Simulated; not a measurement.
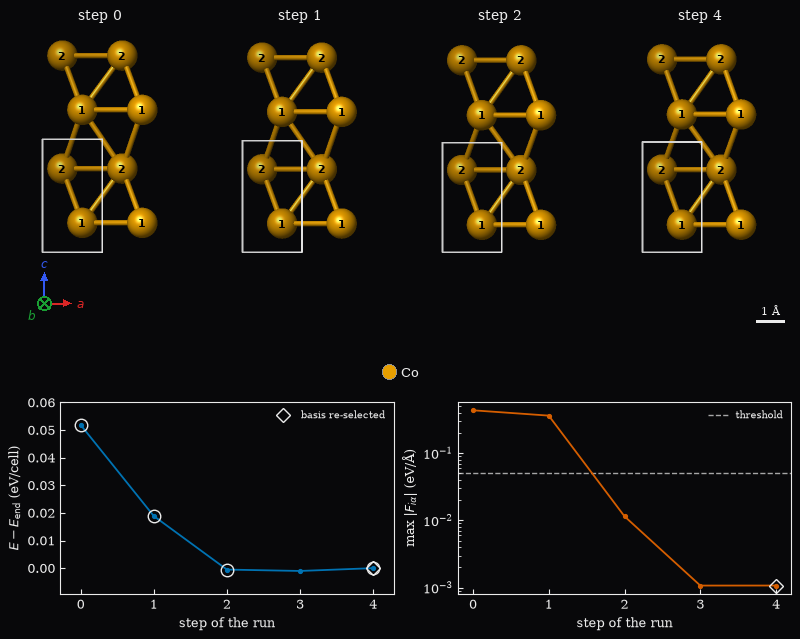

Frames of a relaxation of solid Co (set up in P-3m1) (coarse preliminary run), marked on the history of the run. The picture is a ball-and-stick view of the cell of the calculation, repeated 2 × 1 × 2 with one cell outlined, seen along the b axis.

Theory: DFT PBEsol, scalar-relativistic, plane waves, PAW. (plane-wave cutoff 420 eV; k-point mesh 12 × 12 × 6; occupations gaussian; smearing width 0.1 eV; collinear spin; cell and atoms relaxed; force threshold 0.05 eV/Å; at most 80 steps)

> What happens along the run?

Over 3 accepted moves (4 points after the start) the energy falls by 51.9 meV per cell of the calculation. The largest force component goes from 0.43 to 0.0011 eV/Å. Pressure: −8.81 GPa at the start and −0.17 GPa at the end. The SCF was repeated once at an unchanged geometry on a basis and grid sized afresh for the cell, which shifted the energy by 1.0 meV per cell of the calculation at most. The largest moves relative to the cell, 0.039 Å, are those of Co1 and Co2. Co1 goes along −c. Cell: a = b 2.487 → 2.457 Å (−1.2 %), c 4.063 → 3.963 Å (−2.5 %). Volume −4.8 %. Among the contacts that change: Co1–Co2 2.554 → 2.437 Å, Co1–Co1 2.487 → 2.457 Å, Co1–Co2 (another image) 2.423 → 2.437 Å. The space group (tolerance 0.01 Å) goes from P-3m1 (No. 164) to P6_3/mmc (No. 194). Energy changes below include the shifts from bases selected anew. From step 0 to 1: volume −2.5 %, energy −33.0 meV per cell of the calculation. From step 1 to 2: Co atoms move most (0.03 Å), volume −3.0 %, energy −19.4 meV per cell of the calculation. From step 2 to 4: volume +0.6 %, energy +0.5 meV per cell of the calculation.

Time and hardware: a run of the PBEsol cell relaxation behind this (2 atoms in its input) needed 2.2 min of wall time on one thread of Intel Xeon at 2.5 GHz (Skylake/Cascade Lake), with a peak memory of 0.4 GiB. The command was `dft run input.yaml --threads 1 --pin off --max-ram 2560MiB --backend cpu --events-out ev --progress --plain --runs-dir out`. The host was shared, and the program was a development build.
